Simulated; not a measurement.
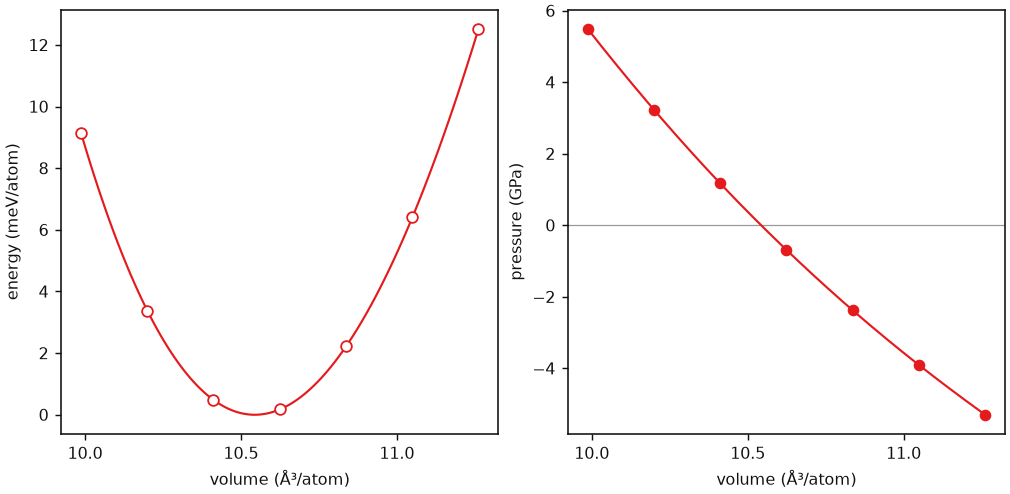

Figure. Energy and pressure against volume for LuH₂, space group Fm-3m (No. 225).

A third-order Birch–Murnaghan fit gives V0 = 10.54 Å³/atom, B0 = 91.3 GPa and B′ = 3.8. The energy is 9.14 meV/atom at volume 9.99 Å³/atom and 12.52 meV/atom at 11.26 Å³/atom; the lowest computed point is at volume 10.62 Å³/atom (0.18 meV/atom). The pressure falls from 5.49 GPa at volume 9.99 Å³/atom to −5.30 GPa at 11.26 Å³/atom, and changes sign near 10.55 Å³/atom.

How it was computed, with an electronic-structure code: plane-wave DFT, no spin polarisation; energies at scaled volumes of the given cell, shape and fractions fixed, counted from the fit's minimum, third-order Birch-Murnaghan fit. Level: PBE.

- k mesh: 9×9×9
- occupations: Fermi–Dirac
- smearing width: 0.05 eV
- potentials: built-in PAW
- wave cutoff: 420 eV
- density cutoff: 1680 eV

Cell as given: a = 3.559 Å, b = 3.559 Å, c = 3.559 Å, α = 60.00°, β = 60.00°, γ = 60.00°; 3 atoms.

Cost: a run of the PBE equation of state behind this (3 atoms in its input) took 20 s on one thread of Intel Xeon at 2.3 GHz. The host was shared with other jobs. The program was a development build.
